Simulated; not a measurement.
A periodic structure is given below.

```
CELL_PARAMETERS angstrom
6.11776 0.00000 0.00000
0.00000 6.11776 0.00000
0.00000 0.00000 6.55088
ATOMIC_POSITIONS crystal
Zn 0.50000 0.50000 0.00000
Zn 0.50000 0.00000 0.50000
Zn 0.00000 0.50000 0.50000
Zn 0.00000 0.00000 0.00000
Se 0.10864 0.88966 0.39278
Se 0.89136 0.38966 0.10722
Se 0.39136 0.11034 0.89278
Se 0.60864 0.61034 0.60722
Se 0.89136 0.11034 0.60722
Se 0.10864 0.61034 0.89278
Se 0.60864 0.88966 0.10722
Se 0.39136 0.38966 0.39278
```

Interpret the file: composition, symmetry and coordination.

The formula is ZnSe2. Space group Pbca (No. 61), lattice primitive orthorhombic. Counting shared atoms by their share gives 4 Zn, 8 Se, or 12 atoms. The polyhedra are ZnSe6 octahedra; they share corners. Zn bonds to six Se in a distorted octahedral arrangement at 2.57 to 2.74 Å. Se is coordinated by three Zn and one Se in a distorted tetrahedral arrangement (2.57 to 2.74 Å to Zn, 2.36 Å to Se). The bonds build a three-dimensional framework.

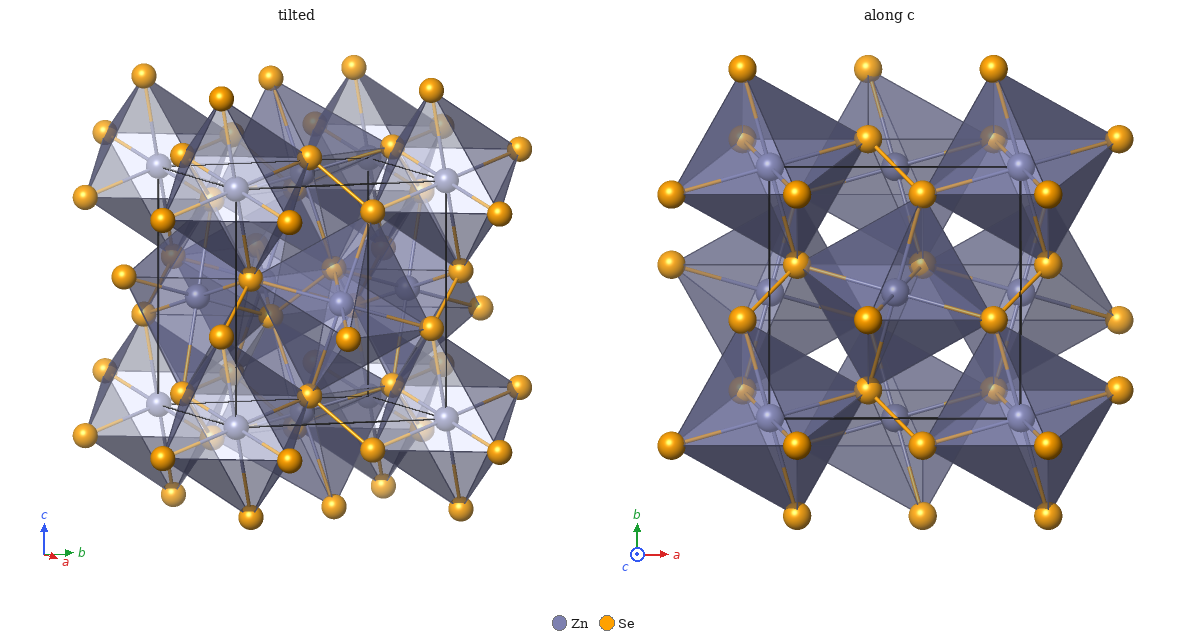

Drawn in the polyhedral manner and seen slightly off an axis and along the c axis. The edges of the conventional unit cell are marked. A few atoms beyond the faces are included.

The cell started as a structure listed in the Materials Project. Later steps of the study changed the cell or its atoms. It was the input of a calculation with the program.

Run time: the run behind this (12 atoms in its input, 2 SCF iterations) took 2.4 min (wall time) on 2 threads of virtual AMD Turin (Zen 5), with a peak memory of 1.6 GiB. Launch command: `dft run input.yaml --threads 2 --pin off --max-ram 5120MiB --backend cpu --events-out ev --progress --plain --runs-dir out`. The host was shared, and the program was a development build.
